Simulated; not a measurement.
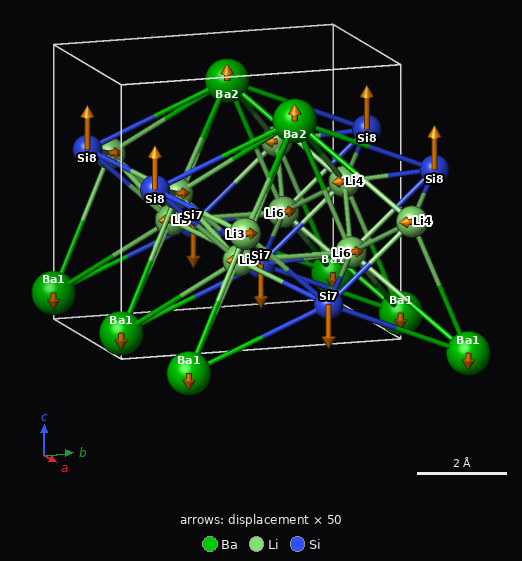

This is a relaxation of solid BaLi2Si (set up in Pmmn). The starting structure is drawn; orange arrows show the displacements (the part carried along by the change of the cell is left out), magnified 50 times.

Style: ball-and-stick. Shown: the cell of the calculation, repeated 2 × 1 × 1 with one cell outlined, slightly off an axis.

The calculation used DFT PBE, scalar-relativistic, plane waves, PAW.

Input file:
```yaml
crystal:
  lattice:
    - [4.6436343898, 0.0, 0.0]
    - [0.0, 6.6858626198, 0.0]
    - [0.0, 0.0, 6.3335791289]
  atoms:
    - { symbol: Ba, position: [0.0, 0.0, 0.0946789458] }
    - { symbol: Ba, position: [0.5, 0.5, 0.9053210542] }
    - { symbol: Li, position: [0.0, 0.2012689946, 0.58880783] }
    - { symbol: Li, position: [0.0, 0.7987310054, 0.58880783] }
    - { symbol: Li, position: [0.5, 0.2987310054, 0.41119217] }
    - { symbol: Li, position: [0.5, 0.7012689946, 0.41119217] }
    - { symbol: Si, position: [0.0, 0.5, 0.3090484919] }
    - { symbol: Si, position: [0.5, 0.0, 0.6909515081] }
basis:
  ecutwfc: 420
kpoints:
  mp_grid: { grid: [8, 6, 6] }
hamiltonian:
  xc: pbe
scf:
  occupations: { method: gaussian, width: 0.1 }
output:
  forces: true
  stress: true
  eigenvalues: true
relax:
  adjacent_minimum: "off"
  f_tol: 0.005
  max_steps: 80
  cell: { stress_tol: 0.05 }
```

Atoms of which element are displaced furthest, and by how much?

Silicon: up to 0.021 Å, against 0.008 Å for barium.

Describe the change and its energy.

The largest moves relative to the cell, 0.021 Å, are those of Si7 and Si8. Si7 goes along −c. Largest moves by element: Si 0.021 Å, Ba 0.008 Å, Li 0.006 Å. The drawn cell changes as follows: a 4.644 → 4.653 Å (+0.2 %), b 6.686 → 6.657 Å (−0.4 %), c 6.334 → 6.376 Å (+0.7 %); the volume changes by +0.4 %. Near-neighbour distances that change, for instance: Ba1–Li3 3.407 → 3.433 Å, Ba1–Si7 3.608 → 3.593 Å, Ba1–Li3 (another image) 3.475 → 3.488 Å, Li3–Si7 2.670 → 2.681 Å. The space group stays Pmmn (No. 59). The energy falls by 0.2 meV per atom in 4 accepted moves (5 points after the start). The largest force component goes from 0.037 to 0.00081 eV/Å. The pressure goes from 0.09 to 0.00 GPa. The SCF was repeated once at an unchanged geometry on a basis and grid sized afresh for the cell, which shifted the energy by less than 0.05 meV per atom at most.

Run time: the PBE cell relaxation behind this (8 atoms in its input) took 2.1 min of wall time on one thread (processor not recorded). The program was a development build.
